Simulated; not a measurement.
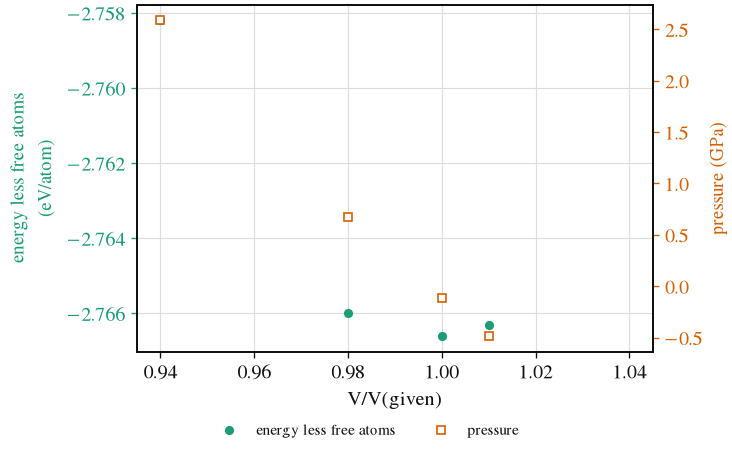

The figure shows the energy less free atoms and pressure against V/V(given) for LiIn, space group Fd-3m (No. 227).

Cell as given: a = 4.798 Å, b = 4.798 Å, c = 4.798 Å, α = 60.00°, β = 60.00°, γ = 60.00°; 4 atoms.

Method: periodic Kohn-Sham DFT of a crystal at fixed atoms, scaled to the stated factor times the given cell; pressure positive in compression, energy less spherical unpolarised free atoms. Level: PBEsol.

method all-electron LAPW; relativity scalar; k mesh 9×9×9; occupations Fermi–Dirac; smearing width 0.03 eV; basis error target 1 (meV/atom); nucleus Gaussian.

V(given) is 19.53 Å³/atom.

The point at V/V(given) 1.04 is left out of the plot. What does the calculation give there?

```tsv
V/V(given)	energy less free atoms (eV/atom)	pressure (GPa)
1.04	-2.7626	-1.461
```

Timing: 5 timed runs behind this (inputs of 4 atoms) took 30 to 47 s of wall time each (median 31 s), on one thread of Arm Neoverse V1. The hosts were shared with other jobs. The program was a development build.
